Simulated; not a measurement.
**GdGa₁₅P₁₆ (cell with a defect): density, localisation and related maps**

```xyz
32
Lattice="-5.4384 5.4384 -5.4384 -5.4384 -5.4384 5.4384 5.4384 5.4384 5.4384" Properties=species:S:1:pos:R:3 pbc="T T T"
Gd    0.0000    2.7192    2.7192
Ga   -5.4392    5.3933    0.0451
Ga   -2.6741    8.1584    0.0451
Ga   -5.4384    2.7192    2.7192
Ga   -2.7644    5.4836    2.7185
Ga   -5.4384    2.7192   -2.7192
Ga   -5.4392    0.0451    5.3933
Ga   -2.7644    2.7185    5.4836
Ga   -5.4377    0.0451    0.0451
Ga   -2.7644    2.7200   -0.0451
Ga   -2.6741    0.0451    8.1584
Ga   -5.4384   -2.7192    2.7192
Ga   -2.7644   -0.0451    2.7200
Ga   -5.4377    5.3933    5.3933
Ga   -8.1125    2.7185   -0.0451
Ga   -8.1125   -0.0451    2.7185
P    -9.3569    1.1992    1.1992
P    -4.1030    4.0829   -1.3838
P    -6.8021    1.3838    4.0547
P    -4.0748    1.3838    1.3838
P    -1.5200    4.2392    1.1992
P     1.3355    6.7940    1.3838
P    -4.1030   -1.3838    4.0829
P    -1.5200    1.1992    4.2392
P     1.5200    4.2392    4.2392
P    -6.7739   -4.0547    4.0829
P    -6.8021    4.0547    1.3838
P     1.3355    1.3838    6.7940
P    -6.7739    4.0829   -4.0547
P    -4.0748    4.0547    4.0547
P    -1.3355    6.7940    4.0547
P    -1.3355    4.0547    6.7940
```

Spin-polarised.

All numbers below come from an electronic-structure code, DFT PBEsol, scalar-relativistic, plane waves, PAW.

In a PAW calculation such maps are meaningful between the atoms, not at the nuclei.

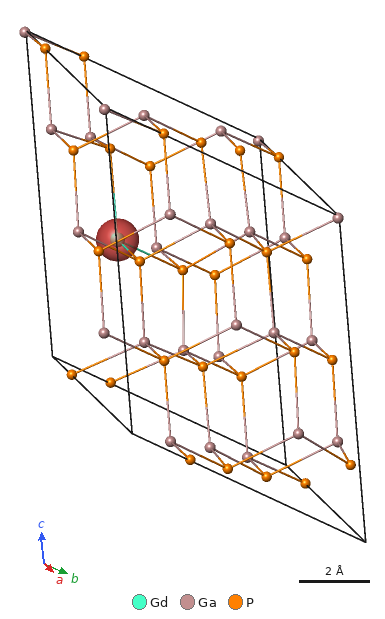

Figure 1. Isosurfaces of the magnetisation density (up minus down) at +2 (red) and −2 e/Å³ (blue), seen slightly off an axis. Sticks mark near contacts.

Q: Which atoms carry the moments, and with what signs?

A: The spin density sits on Gd: +6.9 μB in one cell of 32 atoms: a single local moment. The cell of the calculation (32 atoms) carries 7.0 μB of net spin moment. Only one sign reaches the isovalue.

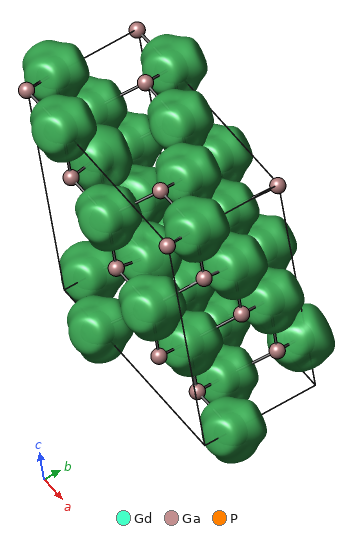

Figure 2. Isosurface of the electron localisation function at 0.65 (green), seen slightly off an axis. Only the valence region is drawn (cores and ρ < 0.01 e/Å³ removed). Sticks mark near contacts.

Q: Identify the bonds, lone pairs and shells in this picture.

A: At this value the surface marks out 16 regions on P in which the atom's valence shell and bonds are merged, counted in one cell of 32 atoms. Any copies at cell faces, edges or corners count once. Profiles from the grid: Ga–P (2.32 Å): the ELF peaks at about 0.90 in the valence shell of P, 0.8 Å from its nucleus, and is about 0.75 at the midpoint. Gd–P (2.63 Å): the ELF peaks at about 0.90 in the valence shell of P, 0.8 Å from its nucleus, and is about 0.45 at the midpoint.

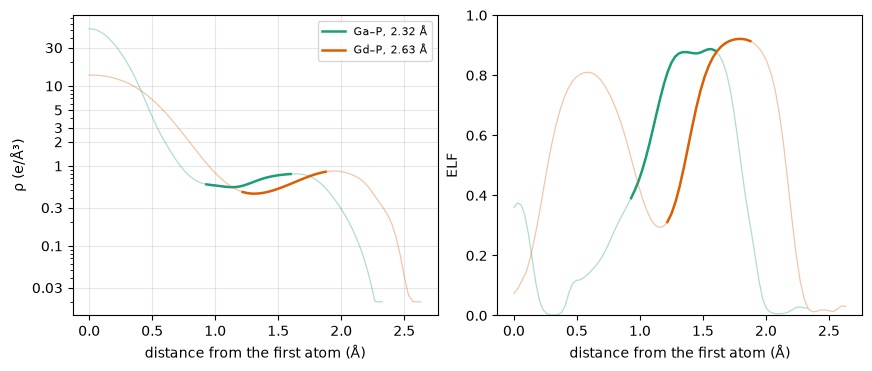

Figure 3. Valence pseudo-density and electron localisation function along straight lines between neighbouring atoms. Thin, pale parts lie inside the atomic spheres.

Q: Compare the contacts.

A: Ga–P (2.32 Å): the density is about 0.55 e/Å³ at the midpoint; the ELF peaks at about 0.90 in the valence shell of P, 0.8 Å from its nucleus, and is about 0.75 at the midpoint.
Gd–P (2.63 Å): ρ is about 0.45 e/Å³ halfway; the ELF peaks at about 0.90 in the valence shell of P, 0.8 Å from its nucleus, and is about 0.45 at the midpoint.

Q: Does the calculation make it a metal, or give it a gap?

A: It is gapped, with a Kohn–Sham gap of 1.6 eV on the k-point mesh, an upper bound to the gap of this method.

Time and hardware: the PBEsol relaxation behind this (32 atoms in its input) took 64 s (wall time) on 8 threads of Arm Neoverse V2, with a peak memory of 2.5 GiB. Launch command: `dft run input.yaml --threads 8 --pin off --max-ram 16384MiB --backend cpu --events-out ev --progress --plain --runs-dir out`. The host was shared, so the time is rough. The program was a development build.
